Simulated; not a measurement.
**Li: molecular dynamics (part 3 of 4)**

Continued. System: Li (P6₃/mmc, 18 atoms in the cell). Method: DFT PBE+D3(BJ), scalar-relativistic, plane waves, PAW, no spin polarisation; cutoff 420 eV, 3×3×3 k-mesh, Fermi–Dirac smearing of 0.05 eV. The structure derives from an entry of the Crystallography Open Database. Some settings of this run were made unusual or wrong on purpose.

Geometry of the input (Å; fractional positions):
```
0.0000  5.4063  5.1099
-4.6820  -2.7032  5.1099
4.6820  -2.7032  5.1099
Li 0.3056  0.6389  0.3056
Li 0.6389  0.6389  0.9722
Li 0.3056  0.3056  0.6389
Li 0.3056  0.9722  0.9722
Li 0.6389  0.3056  0.3056
Li 0.9722  0.6389  0.6389
Li 0.9722  0.3056  0.9722
Li 0.6389  0.9722  0.6389
Li 0.9722  0.9722  0.3056
Li 0.3611  0.6944  0.6944
Li 0.6944  0.6944  0.3611
Li 0.3611  0.3611  0.0278
Li 0.3611  0.0278  0.3611
Li 0.6944  0.3611  0.6944
Li 0.0278  0.6944  0.0278
Li 0.0278  0.3611  0.3611
Li 0.6944  0.0278  0.0278
Li 0.0278  0.0278  0.6944
```

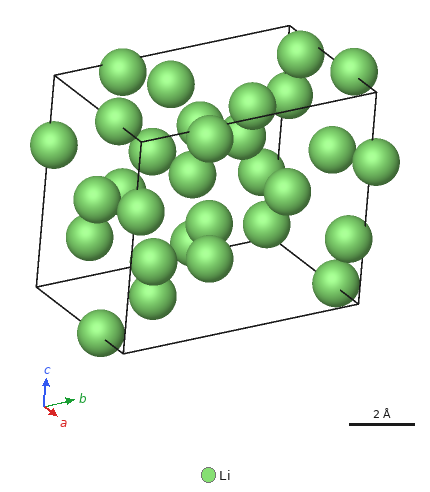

**Figure 1.** The geometry at step 21 of the log (spheres-only view of the cell of the calculation, seen slightly off an axis).

Trajectory as extended XYZ, continued
```
18
Lattice="0.0000 5.4063 5.1099 -4.6820 -2.7032 5.1099 4.6820 -2.7032 5.1099" Properties=species:S:1:pos:R:3:forces:R:3 step=12 time_fs=72.0 energy=-3686.62964 temperature=279.6 pressure_GPa=-1.58
Li   -1.5398   -0.5786    6.3784    0.0899  -0.1689  -0.2067
Li    1.4389   -0.8038   11.3574   -0.1747   0.0992  -0.0251
Li    1.7233   -0.7883    6.3901   -0.2991  -0.2651  -0.0348
Li    0.1422   -3.7488   11.5895    0.0217   0.1750  -0.2873
Li   -0.2571    2.1456    6.4670    0.1937  -0.1411  -0.1060
Li   -0.1679    1.9433   11.4459    0.1903  -0.0650  -0.1675
Li    3.2384    2.0229   11.5883   -0.1902  -0.0516  -0.1549
Li   -1.7407   -1.2282   11.3161    0.1886   0.3869   0.0654
Li   -2.9530    1.8267   11.3766   -0.1166  -0.1118  -0.0413
Li   -0.1560   -2.0067    8.7707    0.2355   0.0989   0.1444
Li   -1.6615    0.6110    8.8926    0.0185   0.1959   0.0319
Li   -1.5320    1.3431    3.8044   -0.1151  -0.2603   0.0494
Li    1.5783    0.6007    3.5616    0.0700   0.2703   0.2068
Li    1.3199    1.1286    8.8398    0.1073  -0.1166   0.0953
Li   -3.0551   -1.9601    3.6855    0.2656   0.1701   0.0695
Li    0.1062   -1.5623    3.7997   -0.2148  -0.1834   0.1287
Li    0.0101    3.6494    3.6301    0.0613  -0.1229   0.1108
Li    3.4192   -2.0101    3.6470   -0.3320   0.0905   0.1215
18
Lattice="0.0000 5.4063 5.1099 -4.6820 -2.7032 5.1099 4.6820 -2.7032 5.1099" Properties=species:S:1:pos:R:3:forces:R:3 step=14 time_fs=84.0 energy=-3686.56112 temperature=263.9 pressure_GPa=-1.53
Li   -1.5032   -0.5364    6.3649   -0.0159  -0.1254  -0.1557
Li    1.4827   -0.6845   11.3833   -0.2208  -0.0024  -0.0903
Li    1.6316   -0.8840    6.5002   -0.1683  -0.0032  -0.1994
Li    0.0827   -3.7976   11.5268    0.1166   0.2304  -0.2176
Li   -0.2646    2.1592    6.3538    0.2648  -0.1071  -0.0457
Li   -0.2238    2.0357   11.5647    0.2817  -0.1925  -0.4136
Li    3.1717    2.0517   11.6002   -0.1596  -0.1315  -0.2072
Li   -1.6985   -1.2084   11.2710    0.0987   0.2166   0.1612
Li   -2.9207    1.8579   11.3369   -0.2354  -0.0869   0.0749
Li   -0.2044   -1.9225    8.6480    0.2925   0.0423   0.4305
Li   -1.6198    0.6516    9.0030   -0.0442   0.1811  -0.1507
Li   -1.5307    1.3200    3.7668   -0.1114  -0.2586   0.0958
Li    1.5744    0.6542    3.7129   -0.0536   0.1933  -0.0067
Li    1.2848    1.0458    8.8470    0.1189  -0.0237   0.0606
Li   -2.9750   -2.0332    3.6783    0.1299   0.2957   0.0872
Li    0.1031   -1.6296    3.6941   -0.1506  -0.1005   0.2019
Li   -0.0858    3.7302    3.5610    0.1308  -0.2087   0.1673
Li    3.3576   -1.9634    3.5937   -0.2740   0.0811   0.2077
18
Lattice="0.0000 5.4063 5.1099 -4.6820 -2.7032 5.1099 4.6820 -2.7032 5.1099" Properties=species:S:1:pos:R:3:forces:R:3 step=15 time_fs=90.0 energy=-3686.50945 temperature=260.9 pressure_GPa=-1.51
Li   -1.4844   -0.5192    6.3512   -0.0603  -0.1042  -0.1305
Li    1.5014   -0.6143   11.3927   -0.2184  -0.0593  -0.0968
Li    1.5777   -0.9500    6.5620   -0.0607   0.1514  -0.3224
Li    0.0741   -3.8041   11.4789    0.1106   0.2423  -0.1628
Li   -0.2410    2.1672    6.2835    0.2598  -0.0987  -0.0083
Li   -0.2387    2.0659   11.5983    0.2739  -0.2465  -0.4717
Li    3.1447    2.0550   11.5949   -0.1254  -0.1447  -0.2177
Li   -1.6800   -1.1687   11.2578    0.0540   0.1119   0.1965
Li   -2.9260    1.8568   11.3161   -0.2512  -0.0641   0.1198
Li   -0.2118   -1.8754    8.6170    0.2643  -0.0016   0.5413
Li   -1.6070    0.6692    9.0427   -0.0555   0.1756  -0.2257
Li   -1.5628    1.3040    3.7588   -0.0655  -0.2690   0.0967
Li    1.5652    0.6860    3.7757   -0.1095   0.1317  -0.0844
Li    1.2827    1.0004    8.8503    0.1076   0.0363   0.0319
Li   -2.9197   -2.0492    3.6899    0.0359   0.3265   0.0810
Li    0.0959   -1.6812    3.6472   -0.1074  -0.0418   0.2246
Li   -0.1381    3.7529    3.5231    0.1711  -0.2115   0.1969
Li    3.3134   -1.9334    3.5792   -0.2234   0.0658   0.2315
18
Lattice="0.0000 5.4063 5.1099 -4.6820 -2.7032 5.1099 4.6820 -2.7032 5.1099" Properties=species:S:1:pos:R:3:forces:R:3 step=16 time_fs=96.0 energy=-3686.46901 temperature=274.5 pressure_GPa=-1.48
Li   -1.4689   -0.5045    6.3298   -0.0956  -0.0882  -0.1010
Li    1.5127   -0.5400   11.3843   -0.2023  -0.1177  -0.0629
Li    1.5177   -1.0193    6.6040    0.0534   0.2861  -0.4397
Li    0.0743   -3.7962   11.4341    0.0859   0.2459  -0.1135
Li   -0.2012    2.1682    6.2043    0.2183  -0.0846   0.0366
Li   -0.2482    2.0830   11.6171    0.2430  -0.2788  -0.4729
Li    3.1246    2.0548   11.5777   -0.0763  -0.1494  -0.2125
Li   -1.6758   -1.1203   11.2535    0.0337   0.0339   0.2176
Li   -2.9369    1.8528   11.2927   -0.2547  -0.0421   0.1638
Li   -0.2067   -1.8171    8.6087    0.1941  -0.0727   0.6082
Li   -1.5946    0.6963    9.0614   -0.0549   0.1590  -0.2721
Li   -1.6125    1.2707    3.7457   -0.0031  -0.2622   0.1001
Li    1.5440    0.7301    3.8353   -0.1385   0.0568  -0.1609
Li    1.2992    0.9643    8.8524    0.0881   0.0846  -0.0077
Li   -2.8663   -2.0464    3.7183   -0.0546   0.3427   0.0414
Li    0.0952   -1.7469    3.6115   -0.0733   0.0258   0.2234
Li   -0.1784    3.7705    3.5026    0.2043  -0.2093   0.2053
Li    3.2646   -1.9085    3.5702   -0.1676   0.0701   0.2469
18
Lattice="0.0000 5.4063 5.1099 -4.6820 -2.7032 5.1099 4.6820 -2.7032 5.1099" Properties=species:S:1:pos:R:3:forces:R:3 step=18 time_fs=108.0 energy=-3686.47223 temperature=256.0 pressure_GPa=-1.50
Li   -1.4510   -0.4770    6.2712   -0.0967  -0.0920  -0.0097
Li    1.5319   -0.4355   11.3444   -0.1613  -0.2227   0.0386
Li    1.4414   -1.1222    6.6364    0.1848   0.4193  -0.6088
Li    0.1049   -3.7527   11.3266   -0.0035   0.2103  -0.0013
Li   -0.0875    2.1602    6.0506    0.0527  -0.0450   0.1768
Li   -0.2434    2.0582   11.6251    0.1766  -0.2308  -0.3451
Li    3.0780    2.0151   11.5402    0.0682  -0.0774  -0.1923
Li   -1.7006   -1.0367   11.2881    0.0521  -0.0341   0.1677
Li   -2.9509    1.8367   11.2886   -0.2542   0.0139   0.1607
Li   -0.1362   -1.6810    8.6631   -0.0256  -0.2433   0.5727
Li   -1.5837    0.7611    9.0477   -0.0594   0.1087  -0.2644
Li   -1.7047    1.1802    3.7236    0.1170  -0.1980   0.0920
Li    1.4427    0.8321    3.9193   -0.0383  -0.0876  -0.2940
Li    1.3706    0.9405    8.8338    0.0543   0.1285  -0.0616
Li   -2.7946   -1.9627    3.7894   -0.1953   0.2846  -0.0496
Li    0.0846   -1.8784    3.5713   -0.0267   0.1300   0.1918
Li   -0.1933    3.7860    3.5030    0.2173  -0.1499   0.1627
Li    3.1669   -1.8578    3.5805   -0.0619   0.0856   0.2639
18
Lattice="0.0000 5.4063 5.1099 -4.6820 -2.7032 5.1099 4.6820 -2.7032 5.1099" Properties=species:S:1:pos:R:3:forces:R:3 step=19 time_fs=114.0 energy=-3686.51649 temperature=261.2 pressure_GPa=-1.52
Li   -1.4484   -0.4620    6.2264   -0.0722  -0.0985   0.0653
Li    1.5518   -0.4008   11.3401   -0.1406  -0.2699   0.0591
Li    1.4232   -1.1516    6.6050    0.1660   0.4383  -0.5872
Li    0.1203   -3.7135   11.2860   -0.0353   0.1839   0.0440
Li   -0.0181    2.1511    5.9814   -0.0616  -0.0223   0.2804
Li   -0.2371    2.0357   11.6104    0.1503  -0.1797  -0.2629
Li    3.0541    2.0028   11.5048    0.1438  -0.0547  -0.1703
Li   -1.7058   -1.0036   11.3184    0.0672  -0.0379   0.1159
Li   -2.9677    1.8361   11.3081   -0.2296   0.0438   0.1107
Li   -0.1008   -1.6379    8.7254   -0.0852  -0.2704   0.4513
Li   -1.5747    0.8118    9.0177   -0.0839   0.0536  -0.2182
Li   -1.7436    1.1293    3.6988    0.1608  -0.1339   0.0959
Li    1.3919    0.8725    3.9381    0.0497  -0.1455  -0.3528
Li    1.4034    0.9509    8.8190    0.0591   0.1016  -0.0724
Li   -2.7657   -1.8920    3.8222   -0.2534   0.2199  -0.0829
Li    0.0828   -1.9279    3.5583   -0.0204   0.1710   0.1593
Li   -0.1667    3.7691    3.5311    0.1889  -0.0723   0.1036
Li    3.1253   -1.8314    3.5930   -0.0035   0.0731   0.2612
18
Lattice="0.0000 5.4063 5.1099 -4.6820 -2.7032 5.1099 4.6820 -2.7032 5.1099" Properties=species:S:1:pos:R:3:forces:R:3 step=20 time_fs=120.0 energy=-3686.54189 temperature=297.3 pressure_GPa=-1.51
Li   -1.4584   -0.4484    6.1830   -0.0376  -0.1023   0.1403
Li    1.5823   -0.3755   11.3424   -0.1207  -0.3126   0.0608
Li    1.4180   -1.1643    6.5479    0.1075   0.4498  -0.5034
Li    0.1184   -3.6736   11.2492   -0.0453   0.1622   0.0927
Li    0.0496    2.1371    5.9154   -0.1788   0.0149   0.4296
Li   -0.2163    2.0071   11.5878    0.1331  -0.1234  -0.1933
Li    3.0326    2.0067   11.4656    0.2138  -0.0641  -0.1506
Li   -1.6987   -0.9575   11.3428    0.0822  -0.0443   0.0730
Li   -2.9713    1.8466   11.3413   -0.2180   0.0730   0.0450
Li   -0.0724   -1.6159    8.7982   -0.1108  -0.2465   0.2937
Li   -1.5764    0.8742    8.9740   -0.0961  -0.0135  -0.1604
Li   -1.7691    1.0658    3.6630    0.1841  -0.0368   0.1054
Li    1.3420    0.9116    3.9557    0.1573  -0.2158  -0.4332
Li    1.4333    0.9767    8.8073    0.0651   0.0372  -0.0815
Li   -2.7500   -1.8123    3.8453   -0.2981   0.1324  -0.1112
Li    0.0874   -1.9602    3.5554   -0.0321   0.2071   0.1167
Li   -0.1314    3.7405    3.5731    0.1435   0.0237   0.0145
Li    3.0946   -1.8041    3.5997    0.0509   0.0592   0.2621
18
Lattice="0.0000 5.4063 5.1099 -4.6820 -2.7032 5.1099 4.6820 -2.7032 5.1099" Properties=species:S:1:pos:R:3:forces:R:3 step=21 time_fs=126.0 energy=-3686.52787 temperature=327.8 pressure_GPa=-1.48
Li   -1.4772   -0.4430    6.1468   -0.0027  -0.1023   0.2022
Li    1.6168   -0.3637   11.3502   -0.0989  -0.3354   0.0459
Li    1.4312   -1.1700    6.4697    0.0290   0.4527  -0.3825
Li    0.0979   -3.6345   11.2090   -0.0308   0.1398   0.1522
Li    0.1126    2.1031    5.8634   -0.2921   0.0652   0.5999
Li   -0.1928    1.9777   11.5486    0.1272  -0.0694  -0.1210
Li    3.0243    2.0185   11.4194    0.2653  -0.1035  -0.1303
Li   -1.6942   -0.9057   11.3714    0.1045  -0.0578   0.0219
Li   -2.9668    1.8559   11.3840   -0.2296   0.1073  -0.0333
Li   -0.0453   -1.5992    8.8826   -0.1209  -0.1919   0.1178
Li   -1.5968    0.9471    8.9213   -0.0804  -0.0920  -0.0948
Li   -1.7745    0.9976    3.6174    0.1911   0.0825   0.1183
Li    1.2961    0.9401    3.9619    0.2764  -0.2806  -0.5245
Li    1.4673    1.0087    8.7930    0.0534  -0.0379  -0.0786
Li   -2.7408   -1.7324    3.8559   -0.3381   0.0321  -0.1310
Li    0.1001   -1.9732    3.5607   -0.0596   0.2249   0.0715
Li   -0.0974    3.7152    3.6243    0.0952   0.1157  -0.0853
Li    3.0683   -1.7703    3.6088    0.1109   0.0507   0.2515
18
Lattice="0.0000 5.4063 5.1099 -4.6820 -2.7032 5.1099 4.6820 -2.7032 5.1099" Properties=species:S:1:pos:R:3:forces:R:3 step=22 time_fs=132.0 energy=-3686.47885 temperature=281.1 pressure_GPa=-1.49
Li   -1.4891   -0.4413    6.1291    0.0081  -0.0998   0.2241
Li    1.6496   -0.3579   11.3680   -0.0793  -0.3424   0.0219
Li    1.4505   -1.1602    6.3830   -0.0385   0.4261  -0.2581
Li    0.0631   -3.5974   11.1739    0.0051   0.1113   0.2135
Li    0.1671    2.0636    5.8313   -0.3712   0.0992   0.7250
Li   -0.1849    1.9498   11.5045    0.1491  -0.0155  -0.0570
Li    3.0318    2.0289   11.3653    0.2813  -0.1364  -0.0953
Li   -1.6903   -0.8635   11.4151    0.1195  -0.0685  -0.0471
Li   -2.9611    1.8697   11.4305   -0.2545   0.1343  -0.1219
Li   -0.0116   -1.5883    8.9742   -0.1413  -0.1198  -0.0418
Li   -1.6163    1.0236    8.8614   -0.0567  -0.1701  -0.0159
Li   -1.7727    0.9436    3.5661    0.2106   0.1955   0.1378
Li    1.2693    0.9608    3.9439    0.3667  -0.3131  -0.5854
Li    1.5026    1.0393    8.7895    0.0285  -0.1076  -0.0744
Li   -2.7407   -1.6560    3.8517   -0.3658  -0.0691  -0.1264
Li    0.1174   -1.9793    3.5630   -0.0994   0.2396   0.0347
Li   -0.0716    3.7031    3.6740    0.0634   0.1826  -0.1669
Li    3.0421   -1.7382    3.6212    0.1744   0.0539   0.2333
18
Lattice="0.0000 5.4063 5.1099 -4.6820 -2.7032 5.1099 4.6820 -2.7032 5.1099" Properties=species:S:1:pos:R:3:forces:R:3 step=24 time_fs=144.0 energy=-3686.50907 temperature=305.1 pressure_GPa=-1.48
Li   -1.5112   -0.4438    6.1229   -0.0056  -0.1064   0.2184
Li    1.6979   -0.3713   11.4005   -0.0499  -0.3147   0.0001
Li    1.4649   -1.0667    6.1944   -0.0590   0.2609  -0.0106
Li    0.0023   -3.4992   11.1701    0.0671  -0.0063   0.2982
Li    0.2129    2.0166    5.8785   -0.3146   0.0088   0.5770
Li   -0.1658    1.8976   11.4276    0.1735   0.0963   0.0267
Li    3.0977    2.0164   11.2349    0.1932  -0.0607   0.0635
Li   -1.6554   -0.8058   11.4979    0.0844  -0.0788  -0.1359
Li   -2.9797    1.8763   11.5020   -0.2345   0.1842  -0.2610
Li    0.0319   -1.5991    9.1583   -0.1647   0.0660  -0.3125
Li   -1.6370    1.1260    8.7837    0.0016  -0.2415   0.0863
Li   -1.7813    0.8999    3.4889    0.2635   0.3485   0.1141
Li    1.2786    0.9866    3.8093    0.3259  -0.1753  -0.3892
Li    1.5701    1.0923    8.7985   -0.0467  -0.1844  -0.0726
Li   -2.7757   -1.5213    3.8383   -0.3895  -0.2698  -0.1030
Li    0.1141   -1.9581    3.5569   -0.1379   0.2287  -0.0002
Li   -0.0162    3.7144    3.7616    0.0353   0.2168  -0.2671
Li    3.0125   -1.6465    3.6522    0.2578   0.0277   0.1679
18
Lattice="0.0000 5.4063 5.1099 -4.6820 -2.7032 5.1099 4.6820 -2.7032 5.1099" Properties=species:S:1:pos:R:3:forces:R:3 step=25 time_fs=150.0 energy=-3686.57405 temperature=306.8 pressure_GPa=-1.50
Li   -1.5183   -0.4524    6.1297   -0.0246  -0.1211   0.1888
Li    1.7051   -0.3981   11.4183   -0.0214  -0.2698  -0.0058
Li    1.4605   -0.9942    6.0976   -0.0231   0.1597   0.1191
Li   -0.0064   -3.4358   11.1978    0.0667  -0.0794   0.3152
Li    0.2196    1.9858    5.9515   -0.2561  -0.0156   0.3827
Li   -0.1471    1.8756   11.3866    0.1673   0.1400   0.0567
Li    3.1520    2.0057   11.1642    0.1080  -0.0027   0.1730
Li   -1.6452   -0.7846   11.5340    0.0796  -0.0651  -0.1587
Li   -2.9957    1.8876   11.5144   -0.1951   0.1807  -0.2953
Li    0.0459   -1.6007    9.2397   -0.1695   0.1475  -0.4244
Li   -1.6393    1.1468    8.7709    0.0312  -0.2293   0.1028
Li   -1.7605    0.9136    3.4751    0.2439   0.3440   0.0763
Li    1.2992    0.9995    3.7108    0.2700  -0.0683  -0.2042
Li    1.6068    1.0974    8.7884   -0.1053  -0.1763  -0.0443
Li   -2.8301   -1.4701    3.8231   -0.3504  -0.3191  -0.0864
Li    0.1060   -1.9194    3.5544   -0.1573   0.1774  -0.0111
Li    0.0060    3.7187    3.7918    0.0495   0.1908  -0.2852
Li    3.0055   -1.5972    3.6741    0.2867   0.0066   0.1005
18
Lattice="0.0000 5.4063 5.1099 -4.6820 -2.7032 5.1099 4.6820 -2.7032 5.1099" Properties=species:S:1:pos:R:3:forces:R:3 step=26 time_fs=156.0 energy=-3686.62597 temperature=296.5 pressure_GPa=-1.53
Li   -1.5168   -0.4522    6.1474   -0.0542  -0.1522   0.1348
Li    1.6977   -0.4338   11.4412    0.0173  -0.2133  -0.0152
Li    1.4498   -0.9191    6.0040    0.0180   0.0743   0.2368
Li   -0.0087   -3.3758   11.2477    0.0541  -0.1202   0.2728
Li    0.2178    1.9524    6.0419   -0.2061   0.0077   0.1849
Li   -0.1235    1.8544   11.3581    0.1519   0.1832   0.0655
Li    3.2096    2.0009   11.1134    0.0136   0.0325   0.2540
Li   -1.6307   -0.7639   11.5603    0.0670  -0.0415  -0.1711
Li   -3.0196    1.9110   11.5132   -0.1321   0.1552  -0.3081
Li    0.0510   -1.5869    9.2894   -0.1734   0.1838  -0.4877
Li   -1.6294    1.1549    8.7640    0.0445  -0.2016   0.1172
Li   -1.7374    0.9403    3.4656    0.2157   0.3018   0.0588
Li    1.3238    1.0153    3.6162    0.2209   0.0160  -0.0309
Li    1.6447    1.0895    8.7687   -0.1578  -0.1508   0.0033
Li   -2.8991   -1.4300    3.8016   -0.2901  -0.3328  -0.0508
Li    0.0912   -1.8761    3.5458   -0.1700   0.1240  -0.0123
Li    0.0274    3.7242    3.8098    0.0725   0.1511  -0.2811
Li    2.9995   -1.5542    3.6944    0.3083  -0.0174   0.0292
18
Lattice="0.0000 5.4063 5.1099 -4.6820 -2.7032 5.1099 4.6820 -2.7032 5.1099" Properties=species:S:1:pos:R:3:forces:R:3 step=28 time_fs=168.0 energy=-3686.69330 temperature=345.5 pressure_GPa=-1.53
Li   -1.4948   -0.4286    6.2177   -0.0966  -0.2516  -0.0108
Li    1.6716   -0.5291   11.5170    0.0636  -0.0867  -0.0980
Li    1.4331   -0.7731    5.8683    0.0901  -0.0385   0.3598
Li    0.0165   -3.2863   11.4119    0.0008  -0.0819  -0.0501
Li    0.1857    1.9163    6.2531   -0.1127   0.1139  -0.1535
Li   -0.0345    1.8209   11.3325    0.0718   0.2484   0.0218
Li    3.3309    2.0110   11.0687   -0.1728   0.0538   0.3109
Li   -1.5833   -0.7471   11.5862    0.0082   0.0354  -0.1684
Li   -3.0797    1.9915   11.4844    0.0571   0.0568  -0.2777
Li   -0.0010   -1.5360    9.2781   -0.1044   0.1406  -0.4449
Li   -1.5943    1.1386    8.7495    0.0329  -0.1164   0.1922
Li   -1.6630    1.0291    3.4462    0.0897   0.1441   0.0926
Li    1.3691    1.0622    3.4556    0.1807   0.0761   0.2772
Li    1.6898    1.0711    8.7294   -0.1930  -0.0906   0.1200
Li   -3.0481   -1.3772    3.7327   -0.1308  -0.2663   0.0654
Li    0.0213   -1.7775    3.5272   -0.1273   0.0600   0.0224
Li    0.0660    3.7564    3.7889    0.1049   0.0737  -0.1751
Li    3.0453   -1.4862    3.7217    0.2378  -0.0706  -0.0839
18
Lattice="0.0000 5.4063 5.1099 -4.6820 -2.7032 5.1099 4.6820 -2.7032 5.1099" Properties=species:S:1:pos:R:3:forces:R:3 step=29 time_fs=174.0 energy=-3686.67955 temperature=347.7 pressure_GPa=-1.51
Li   -1.4825   -0.4276    6.2669   -0.0730  -0.2921  -0.0869
Li    1.6722   -0.5900   11.5491    0.0615  -0.0084  -0.1373
Li    1.4518   -0.7104    5.8350    0.0898  -0.0640   0.3658
Li    0.0466   -3.2499   11.4895   -0.0523  -0.0636  -0.2511
Li    0.1623    1.9148    6.3643   -0.0669   0.1485  -0.2826
Li    0.0151    1.8112   11.3306    0.0352   0.2568  -0.0205
Li    3.3814    2.0236   11.0710   -0.2404   0.0517   0.2900
Li   -1.5588   -0.7565   11.5894   -0.0236   0.0853  -0.1489
Li   -3.1053    2.0446   11.4343    0.1449   0.0031  -0.2018
Li   -0.0518   -1.5026    9.2420   -0.0338   0.0947  -0.3933
Li   -1.5671    1.1175    8.7506    0.0046  -0.0572   0.2363
Li   -1.6223    1.0803    3.4498    0.0176   0.0570   0.1133
Li    1.3949    1.1044    3.3954    0.1849   0.0226   0.4005
Li    1.6956    1.0563    8.7258   -0.1711  -0.0510   0.1640
Li   -3.1267   -1.3680    3.6957   -0.0312  -0.2115   0.1158
Li   -0.0299   -1.7251    3.5265   -0.0746   0.0552   0.0513
Li    0.0884    3.7690    3.7594    0.0887   0.0681  -0.0813
Li    3.0976   -1.4591    3.7326    0.1397  -0.0952  -0.1332
```

The PBE+D3(BJ) dynamics run behind this (18 atoms in its input) took 69 s of wall time on 4 threads (processor not recorded). The command was `dft run input.yaml --threads 4 --pin off --max-ram 5120MiB --backend cpu --events-out ev --progress --plain --runs-dir out`. The program was a development build.
